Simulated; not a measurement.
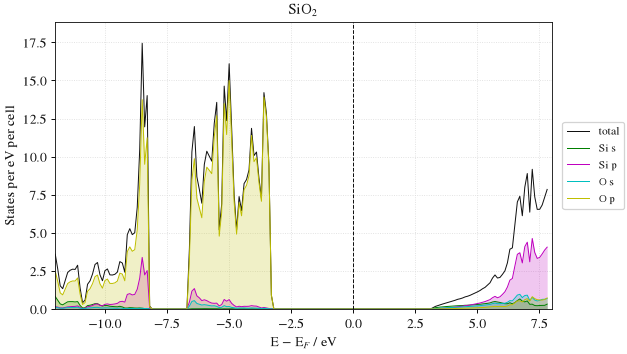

Density of states. Energies are counted from the Fermi level. The partial curves are projected on Löwdin-orthogonalised atomic shells.

Calculation on SiO₂, space group Fddd (No. 70), 12 atoms in the primitive cell; a = 8.74 Å, b = 7.73 Å, c = 5.27 Å, α = 82.15°, β = 61.16°, γ = 36.69°.

Computed with an electronic-structure code: r2SCAN, built-in PAW, no spin polarisation, no spin-orbit coupling, 7×7×7 k mesh in the self-consistent step, 500 eV cutoff, Fermi-Dirac smearing of 0.05 eV.

**Is there a gap at the Fermi level, and how wide?**

There is a gap; over the k points computed it is 6.39 eV.

**Which states form the top of the valence band?**

By projected weight, the top eV of the valence band is O p almost alone.

The density of states comes from the program's own step for it, whose mesh and broadening can differ from those of the self-consistent step. Odd divisions of the mesh miss points on the zone boundary, where band edges often lie, so the gap on the mesh can be too wide. The PAW data sets were made with another functional. LDA, GGA and most meta-GGA functionals understate gaps. The usual form of SiO2 is α-quartz.

Timing: the run behind this (12 atoms in its input) took 76 s of wall time on 4 threads of Arm Neoverse V1, with a peak memory of 1.9 GiB. The command was `dft run input.yaml --threads 4 --pin off --max-ram 11264MiB --backend cpu --events-out ev --progress --plain --runs-dir out`. The host was shared, so the time is rough. The program was a development build.
